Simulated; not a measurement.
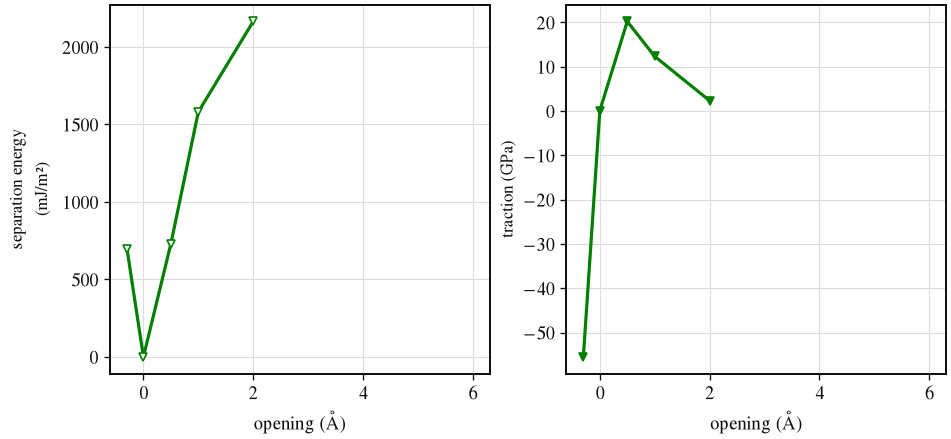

The picture above shows the separation energy and traction against opening for PtSe₂, space group P-3m1 (No. 164).

The given structure:
```xyz
12
Lattice="1.8620 -3.2251 0.0000 0.0000 0.0000 -5.0620 11.1720 6.4502 0.0000" Properties=species:S:1:pos:R:3 pbc="T T T"
Pt    9.7755    5.6439    0.0000
Pt    2.3275   -0.8063    0.0000
Pt    4.1895    2.4188    0.0000
Pt    7.9135    2.4188    0.0000
Se   11.6375    4.5689   -3.7965
Se    2.3275    1.3438   -3.7965
Se    6.0515    1.3438   -3.7965
Se    7.9135    4.5689   -3.7965
Se    0.4655    0.2688   -1.2655
Se    4.1895    0.2688   -1.2655
Se    6.0515    3.4938   -1.2655
Se    9.7755    3.4938   -1.2655
```

Calculation: rigid opening of a crystal across a plane by lengthening cell vector c along the normal, one cut a cell, unrelaxed, by plane-wave density functional theory with PAW datasets, free energies less that of the undisturbed cell; scalar-relativistic. Level: LDA, no spin polarisation.

- wave cutoff: 420 eV
- k mesh: 13×9×4
- occupations: Gaussian
- smearing width: 0.15 eV
- k shift: (0, 0, 0) (mesh steps)
- start: as given
- height of the cut: 0 (fraction of cell vector c)

The points at opening 3.0 Å and 6.0 Å are left out of the plot. What values does the calculation give there?

| opening (Å) | separation energy (mJ/m²) | traction (GPa) |
| --- | --- | --- |
| 3.0 | 2293.3 | 0.61 |
| 6.0 | 2334.3 | 0.00 |

Keep in mind: reference crystal is not relaxed.

Cost: 7 of the runs behind this (LDA single point; inputs of 12 atoms) took 3.3 to 6.1 min of wall time each (median 3.8 min), on 2 threads of Intel Xeon at 2.5 GHz (Skylake/Cascade Lake). Launch command: `dft run input.yaml --threads 2 --pin off --max-ram 5120MiB --backend cpu --events-out ev --progress --plain --runs-dir out`. The hosts were shared, so the times are rough. The program was a development build.
